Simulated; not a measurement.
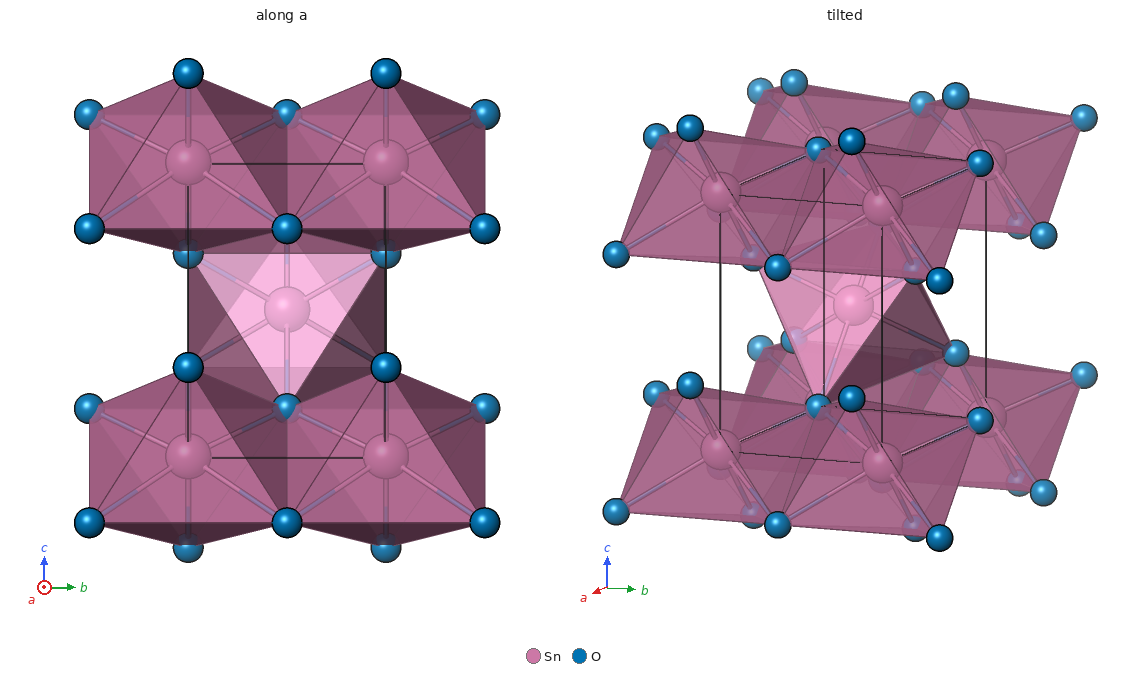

The image is a polyhedral drawing of a crystal, viewed along the a axis and slightly off an axis. Atoms at the boundary of the conventional unit cell (the box) are drawn once for each face, edge or corner they touch. A few atoms beyond the faces are included.

SnO$_{2}$, space group Pm (No. 6), a = 4.76 Å, b = 3.20 Å, c = 4.76 Å, α = 90.00°, β = 90.00°, γ = 90.00°.

The calculation used DFT r2SCAN, scalar-relativistic, plane waves, PAW, with a basis cut at 500 eV, k-points about 0.25 Å⁻¹ apart, Gaussian smearing of 0.05 eV, no spin polarisation.

### What is the electronic character?

A semiconductor at this level, with a gap of 1.71 eV on the k-mesh (the true edges may lie between mesh points, so the gap can be somewhat smaller).

### Under what pressure is the structure?

The computed pressure is 7.9 GPa (compressed: it would expand). The stress isn't hydrostatic: its largest component is 8.6 GPa in size.

Origin of the cell: a structure listed in the Materials Project. The cell was then strained or its atoms displaced on purpose. The program was used for an electronic-structure calculation on it.

At this level of theory the run's own cell isn't at rest (compressed, at 8 GPa and forces up to 5.8 eV/Å), so its distances can differ from those at equilibrium, the more so the softer the solid.

Cost: the r2SCAN single point behind this (6 atoms in its input) took 40 s of wall time on 2 threads of Intel Xeon at 2.5 GHz (Skylake/Cascade Lake), with a peak memory of 0.59 GiB. Launch command: `dft run input.yaml --threads 2 --pin off --max-ram 5120MiB --backend cpu --events-out ev --progress --plain --runs-dir out`. The host was shared, so the time is rough. The program was a development build.
